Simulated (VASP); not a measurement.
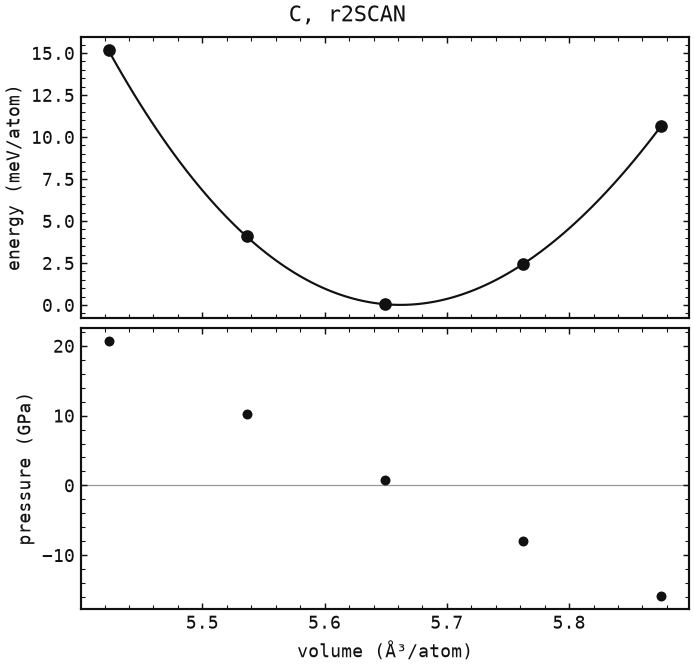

The picture above shows the energy and pressure against volume for C, space group P6_3/mmc (No. 194).

Cell as given: a = 2.513 Å, b = 2.513 Å, c = 12.393 Å, α = 90.00°, β = 90.00°, γ = 120.00°; 12 atoms.

Computed with VASP 6.6.1: plane-wave DFT, no spin polarisation; energies at scaled volumes of the given cell, shape and fractions fixed, counted from the fit's minimum, third-order Birch-Murnaghan fit. Level: r2SCAN.

- k mesh: 10×10×4
- occupations: Gaussian
- smearing width: 0.02 eV
- potentials: VASP PAW PBE potentials, recommended
- wave cutoff: 520 eV

Give the values behind the plot as a table.

```tsv
volume (Å³/atom)	energy (meV/atom)	pressure (GPa)
5.4236	15.17	20.67
5.5366	4.08	10.23
5.6496	0.04	0.71
5.7625	2.42	-7.95
5.8755	10.63	-15.84
```

Keep in mind: the atomic fractions, and in a volume scan the shape, are frozen while scaling, which makes layered, chain and framework solids too stiff.

Time and hardware: 6 timed runs behind this (r2SCAN equation of state; inputs of 12 atoms) took 60 s to 5.7 min of wall time each (median 72 s), on 4 MPI ranks of Intel Xeon 6975P-C (Granite Rapids). Launch command: `mpirun -np 4 vasp_std > vasp.out`. The hosts were shared, so the times are rough.
